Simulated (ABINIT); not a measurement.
## Optical-spectrum calculation, with input and output: CsCaF3 (part 2 of 2)

Continued. System: CsCaF3 (Pm-3m, 5 atoms in the cell). Method: Kohn-Sham DFT of a periodic cell, LDA, PseudoDojo NC SR LDA v0.4.1 standard, no spin polarisation (ABINIT 10.8.3); cutoff 1142.88 eV, 8×8×8 k-mesh, fixed occupations. The structure derives from a Materials Project entry.

### The program's output, continued
```
 Mean square residual over all n,k,spin=   13.018E-19; max=  33.335E-19
 reduced coordinates (array xred) for    5 atoms
       0.000000000000      0.000000000000      0.000000000000
       0.500000000000      0.500000000000      0.500000000000
       0.500000000000      0.500000000000      0.000000000000
       0.500000000000      0.000000000000      0.500000000000
       0.000000000000      0.500000000000      0.500000000000
 rms dE/dt=  0.0000E+00; max dE/dt=  0.0000E+00; dE/dt below (all hartree)
    1       0.000000000000      0.000000000000      0.000000000000
    2       0.000000000000      0.000000000000      0.000000000000
    3       0.000000000000      0.000000000000      0.000000000000
    4       0.000000000000      0.000000000000      0.000000000000
    5       0.000000000000      0.000000000000      0.000000000000

 cartesian coordinates (angstrom) at end:
    1      0.00000000000000     0.00000000000000     0.00000000000000
    2      2.20169499000000     2.20169499000000     2.20169499000000
    3      2.20169499000000     2.20169499000000     0.00000000000000
    4      2.20169499000000     0.00000000000000     2.20169499000000
    5      0.00000000000000     2.20169499000000     2.20169499000000

 cartesian forces (hartree/bohr) at end:
    1     -0.00000000000000    -0.00000000000000    -0.00000000000000
    2     -0.00000000000000    -0.00000000000000    -0.00000000000000
    3     -0.00000000000000    -0.00000000000000    -0.00000000000000
    4     -0.00000000000000    -0.00000000000000    -0.00000000000000
    5     -0.00000000000000    -0.00000000000000    -0.00000000000000
 frms,max,avg= 0.0000000E+00 0.0000000E+00   0.000E+00  0.000E+00  0.000E+00 h/b

 cartesian forces (eV/Angstrom) at end:
    1     -0.00000000000000    -0.00000000000000    -0.00000000000000
    2     -0.00000000000000    -0.00000000000000    -0.00000000000000
    3     -0.00000000000000    -0.00000000000000    -0.00000000000000
    4     -0.00000000000000    -0.00000000000000    -0.00000000000000
    5     -0.00000000000000    -0.00000000000000    -0.00000000000000
 frms,max,avg= 0.0000000E+00 0.0000000E+00   0.000E+00  0.000E+00  0.000E+00 e/A
 length scales=  8.321201087767  8.321201087767  8.321201087767 bohr
              =  4.403389980000  4.403389980000  4.403389980000 angstroms
 Fermi (or HOMO) energy (hartree) =   0.02535   Average Vxc (hartree)=  -0.37606
 Eigenvalues (hartree) for nkpt=  20  k points:
 kpt#   1, nband= 20, wtk=  0.01563, kpt=  0.0625  0.0625  0.0625 (reduced coord)
  -1.25068   -0.67068   -0.66157   -0.66157   -0.59560   -0.56753   -0.56744   -0.56744
  -0.12186   -0.12186   -0.12022    0.00311    0.00476    0.00476    0.00662    0.00662
   0.00857    0.02161    0.02535    0.02535
 prteigrs : prtvol=0 or 1, do not print more k-points.

--- !EnergyTerms
iteration_state     : {dtset: 1, }
comment             : Components of total free energy in Hartree
kinetic             :  6.70928407671372E+01
hartree             :  3.70395654324934E+01
xc                  : -3.05296448078316E+01
Ewald energy        : -9.05354929688197E+01
psp_core            :  3.40441675461733E+00
local_psp           : -1.21114027692192E+02
non_local_psp       : -1.59738247156590E+00
total_energy        : -1.36239724986162E+02
total_energy_eV     : -3.70727177864467E+03
band_energy         : -1.17798828479592E+01
...

 Cartesian components of stress tensor (hartree/bohr^3)
  sigma(1 1)=  9.89700180E-08  sigma(3 2)=  0.00000000E+00
  sigma(2 2)=  9.89700180E-08  sigma(3 1)=  0.00000000E+00
  sigma(3 3)=  9.89700180E-08  sigma(2 1)=  0.00000000E+00

-Cartesian components of stress tensor (GPa)         [Pressure= -2.9118E-03 GPa]
- sigma(1 1)=  2.91179846E-03  sigma(3 2)=  0.00000000E+00
- sigma(2 2)=  2.91179846E-03  sigma(3 1)=  0.00000000E+00
- sigma(3 3)=  2.91179846E-03  sigma(2 1)=  0.00000000E+00

================================================================================
== DATASET  2 ==================================================================

--- !DatasetInfo
iteration_state: {dtset: 2, }
dimensions: {natom: 5, nkpt: 20, mband: 30, nsppol: 1, nspinor: 1, nspden: 1, mpw: 7532, }
cutoff_energies: {ecut:  42.0, pawecutdg:  -1.0, }
electrons: {nelect:   4.00000000E+01, charge:   0.00000000E+00, occopt:   1.00000000E+00, tsmear:   1.00000000E-02, }
meta: {optdriver: 0, ionmov: 0, optcell: 0, iscf: -2, paral_kgb: 0, }
...

 mkfilename : getden/=0, take file _DEN from output of DATASET   1.

 Exchange-correlation functional for the present dataset will be:
  LDA: Perdew-Wang 92 LSD fit to Ceperley-Alder data - ixc=7
  J.P.Perdew and Y.Wang, PRB 45, 13244 (1992)

 Real(R)+Recip(G) space primitive vectors, cartesian coordinates (Bohr,Bohr^-1):
 R(1)=  8.3212011  0.0000000  0.0000000  G(1)=  0.1201750  0.0000000  0.0000000
 R(2)=  0.0000000  8.3212011  0.0000000  G(2)=  0.0000000  0.1201750  0.0000000
 R(3)=  0.0000000  0.0000000  8.3212011  G(3)=  0.0000000  0.0000000  0.1201750
 Unit cell volume ucvol=  5.7617983E+02 bohr^3
 Angles (23,13,12)=  9.00000000E+01  9.00000000E+01  9.00000000E+01 degrees

 getcut: wavevector=  0.0000  0.0000  0.0000  ngfft=  50  50  50
         ecut(hartree)=     42.000   => boxcut(ratio)=   2.05965
--------------------------------------------------------------------------------

================================================================================
 Non-SCF case, kpt    1 (  0.06250  0.06250  0.06250), residuals and eigenvalues=
  7.39E-13  5.52E-13  5.63E-13  5.82E-13  5.27E-13  9.02E-13  5.72E-13  7.21E-13
  5.50E-13  6.92E-13  7.00E-13  8.99E-13  5.74E-13  9.17E-13  8.14E-13  5.80E-13
  4.64E-13  3.96E-13  5.48E-13  4.77E-13  5.93E-13  7.17E-13  2.50E-13  4.95E-13
  7.25E-13  8.25E-13  3.37E-11  4.66E-06  1.11E-06  4.10E-10
 -1.2507E+00 -6.7068E-01 -6.6157E-01 -6.6157E-01 -5.9560E-01 -5.6753E-01
 -5.6744E-01 -5.6744E-01 -1.2186E-01 -1.2186E-01 -1.2022E-01  3.1131E-03
  4.7586E-03  4.7586E-03  6.6216E-03  6.6216E-03  8.5677E-03  2.1605E-02
  2.5352E-02  2.5352E-02  3.0352E-01  3.3052E-01  3.3052E-01  3.4469E-01
  3.4469E-01  3.4718E-01  4.4803E-01  4.4804E-01  4.8097E-01  4.9176E-01
 prteigrs : prtvol=0 or 1, do not print more k-points.

--- !ResultsGS
iteration_state: {dtset: 2, }
comment   : Summary of ground state results
lattice_vectors:
- [  8.3212011,   0.0000000,   0.0000000, ]
- [  0.0000000,   8.3212011,   0.0000000, ]
- [  0.0000000,   0.0000000,   8.3212011, ]
lattice_lengths: [   8.32120,    8.32120,    8.32120, ]
lattice_angles: [ 90.000,  90.000,  90.000, ] # degrees, (23, 13, 12)
lattice_volume:   5.7617983E+02
convergence: {deltae:  0.000E+00, res2:  0.000E+00, residm:  9.998E-13, diffor:  0.000E+00, }
etotal    :  -1.36239725E+02
entropy   :   0.00000000E+00
fermie    :   2.53521204E-02
cartesian_stress_tensor: null
pressure_GPa: null
xred      :
- [  0.0000E+00,   0.0000E+00,   0.0000E+00, Cs]
- [  5.0000E-01,   5.0000E-01,   5.0000E-01, Ca]
- [  5.0000E-01,   5.0000E-01,   0.0000E+00,  F]
- [  5.0000E-01,   0.0000E+00,   5.0000E-01,  F]
- [  0.0000E+00,   5.0000E-01,   5.0000E-01,  F]
cartesian_forces: null
force_length_stats: {min: null, max: null, mean: null, }
...

 Integrated electronic density in atomic spheres:
 ------------------------------------------------
 Atom  Sphere_radius  Integrated_density
    1        2.00000          4.43927635
    2        2.00000          7.60713965
    3        2.00000          7.01652496
    4        2.00000          7.01652496
    5        2.00000          7.01652496
================================================================================

 ----iterations are completed or convergence reached----

 Mean square residual over all n,k,spin=   67.551E-14; max=  99.977E-14
 reduced coordinates (array xred) for    5 atoms
       0.000000000000      0.000000000000      0.000000000000
       0.500000000000      0.500000000000      0.500000000000
       0.500000000000      0.500000000000      0.000000000000
       0.500000000000      0.000000000000      0.500000000000
       0.000000000000      0.500000000000      0.500000000000

 cartesian coordinates (angstrom) at end:
    1      0.00000000000000     0.00000000000000     0.00000000000000
    2      2.20169499000000     2.20169499000000     2.20169499000000
    3      2.20169499000000     2.20169499000000     0.00000000000000
    4      2.20169499000000     0.00000000000000     2.20169499000000
    5      0.00000000000000     2.20169499000000     2.20169499000000
 length scales=  8.321201087767  8.321201087767  8.321201087767 bohr
              =  4.403389980000  4.403389980000  4.403389980000 angstroms
 Eigenvalues (hartree) for nkpt=  20  k points:
 kpt#   1, nband= 30, wtk=  0.01563, kpt=  0.0625  0.0625  0.0625 (reduced coord)
  -1.25068   -0.67068   -0.66157   -0.66157   -0.59560   -0.56753   -0.56744   -0.56744
  -0.12186   -0.12186   -0.12022    0.00311    0.00476    0.00476    0.00662    0.00662
   0.00857    0.02161    0.02535    0.02535    0.30352    0.33052    0.33052    0.34469
   0.34469    0.34718    0.44803    0.44804    0.48097    0.49176
 prteigrs : prtvol=0 or 1, do not print more k-points.

================================================================================
== DATASET  3 ==================================================================

--- !DatasetInfo
iteration_state: {dtset: 3, }
dimensions: {natom: 5, nkpt: 20, mband: 26, nsppol: 1, nspinor: 1, nspden: 1, mpw: 7532, }
cutoff_energies: {ecut:  42.0, pawecutdg:  -1.0, }
electrons: {nelect:   4.00000000E+01, charge:   0.00000000E+00, occopt:   1.00000000E+00, tsmear:   1.00000000E-02, }
meta: {optdriver: 8, wfk_task: 7, }
...

 mkfilename : getwfk/=0, take file _WFK from output of DATASET   2.

 Exchange-correlation functional for the present dataset will be:
  LDA: Perdew-Wang 92 LSD fit to Ceperley-Alder data - ixc=7
  J.P.Perdew and Y.Wang, PRB 45, 13244 (1992)

--------------------------------------------------------------------------------

 Computation of velocity matrix elements (DDK)

 Parameters extracted from the Abinit header:
    ecut:     42.0
    nkpt:    512
    mband:   30
    nsppol:  1
    nspinor: 1
    useylm:  0
    inclvkb: 2
    bmin: 1, bmax: 30
    Computing diagonal and off-diagonal matrix elements
    Between band index bmin: 1, bmax: 30

== END DATASET(S) ==============================================================
================================================================================

 -outvars: echo values of variables after computation  --------
            acell      8.3212010878E+00  8.3212010878E+00  8.3212010878E+00 Bohr
           etotal1    -1.3623972499E+02
           etotal3     0.0000000000E+00
            fcart1    -0.0000000000E+00 -0.0000000000E+00 -0.0000000000E+00
                      -0.0000000000E+00 -0.0000000000E+00 -0.0000000000E+00
                      -0.0000000000E+00 -0.0000000000E+00 -0.0000000000E+00
                      -0.0000000000E+00 -0.0000000000E+00 -0.0000000000E+00
                      -0.0000000000E+00 -0.0000000000E+00 -0.0000000000E+00
            fcart3     0.0000000000E+00  0.0000000000E+00  0.0000000000E+00
                       0.0000000000E+00  0.0000000000E+00  0.0000000000E+00
                       0.0000000000E+00  0.0000000000E+00  0.0000000000E+00
                       0.0000000000E+00  0.0000000000E+00  0.0000000000E+00
                       0.0000000000E+00  0.0000000000E+00  0.0000000000E+00
           strten1     9.8970017959E-08  9.8970017958E-08  9.8970017957E-08
                       0.0000000000E+00  0.0000000000E+00  0.0000000000E+00
           strten3     0.0000000000E+00  0.0000000000E+00  0.0000000000E+00
                       0.0000000000E+00  0.0000000000E+00  0.0000000000E+00
           xangst      0.0000000000E+00  0.0000000000E+00  0.0000000000E+00
                       2.2016949900E+00  2.2016949900E+00  2.2016949900E+00
                       2.2016949900E+00  2.2016949900E+00  0.0000000000E+00
                       2.2016949900E+00  0.0000000000E+00  2.2016949900E+00
                       0.0000000000E+00  2.2016949900E+00  2.2016949900E+00
             xred      0.0000000000E+00  0.0000000000E+00  0.0000000000E+00
                       5.0000000000E-01  5.0000000000E-01  5.0000000000E-01
                       5.0000000000E-01  5.0000000000E-01  0.0000000000E+00
                       5.0000000000E-01  0.0000000000E+00  5.0000000000E-01
                       0.0000000000E+00  5.0000000000E-01  5.0000000000E-01
 Calculation completed.
```

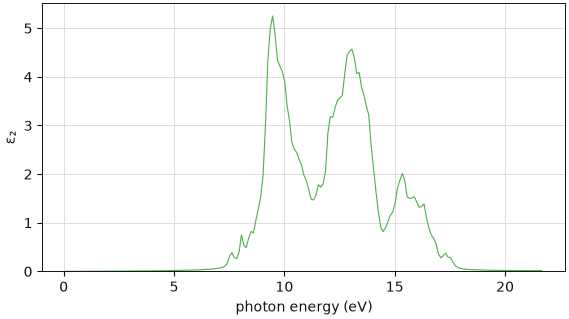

Figure 1. Imaginary part of the dielectric function (first component that the program prints). The highest peak, 5.3, lies at 9.47 eV.

This output came from the following input.

### The input
```
# Datasets
ndtset 3

# Pseudopotentials
pp_dirpath "./"
pseudos "Cs.upf, Ca.upf, F.upf"

# Structure
acell 4.40338998 4.40338998 4.40338998 Angstrom
rprim
     1.0000000000     0.0000000000     0.0000000000
     0.0000000000     1.0000000000     0.0000000000
     0.0000000000     0.0000000000     1.0000000000
ntypat 3
znucl 55 20 9
natom 5
typat 1 2 3 3 3
chkprim 0
chksymtnons 0
tolsym 1.0e-6
xred
            0.0            0.0            0.0
            1/2            1/2            1/2
            1/2            1/2            0.0
            1/2            0.0            1/2
            0.0            1/2            1/2

# Plane-wave basis
ecut 42.0
ecutsm 0.5

# k points
ngkpt 8 8 8
nshiftk 1
shiftk 0.5 0.5 0.5
istwfk *1

# Exchange and correlation
ixc 7

# Bands and occupations
occopt 1

# SCF cycle
nstep 80
diemac 6.0

# Output
iomode 3
prteig 0
prtebands 0

# Dataset 1: ground state
nband1 20
tolvrs1 1.0e-12
prtden1 1
prtwf1 0
kptopt1 1

# Dataset 2: empty bands at fixed density
iscf2 -2
getden2 1
nband2 30
nbdbuf2 4
tolwfr2 1.0e-12
nstep2 120
prtden2 0
kptopt2 1

# Dataset 3: wave functions and velocity matrix elements in the full zone
optdriver3 8
wfk_task3 "wfk_optics_fullbz"
getwfk3 2
nband3 26
kptopt3 1
prtevk3 1
inclvkb3 2
```

### File optic.abi
```
&FILES
 ddkfile_1 = 'runo_DS3_1_EVK.nc',
 ddkfile_2 = 'runo_DS3_2_EVK.nc',
 ddkfile_3 = 'runo_DS3_3_EVK.nc',
 wfkfile = 'runo_DS3_WFK.nc'
/
&PARAMETERS
 broadening = 0.003675,
 domega = 0.002,
 maxomega = 0.8,
 scissor = 0.000000,
 tolerance = 0.002
/
&COMPUTATIONS
 num_lin_comp = 1,
 lin_comp = 11,
 num_nonlin_comp = 0
/
```

Run as:
```bash
abinit run.abi > log 2>&1
optic optic.abi > optic.log 2>&1
```

### Summary

| quantity | value |
| --- | --- |
| outcome | converged |
| space group (tolerance 0.01 Å) | Pm-3m (221) |
| electrons treated | 40 |
| free energy | −3707.2718 eV |
| Fermi energy | 0.690 eV |
| pressure | 0.00 GPa |
| largest force (length of the vector) | under 0.001 eV/Å |
| hardware | 1 thread of Arm Neoverse V2, 112 GiB of memory available, shared host |
| wall time | 8.8 min |
| peak memory | 1.9 GiB |
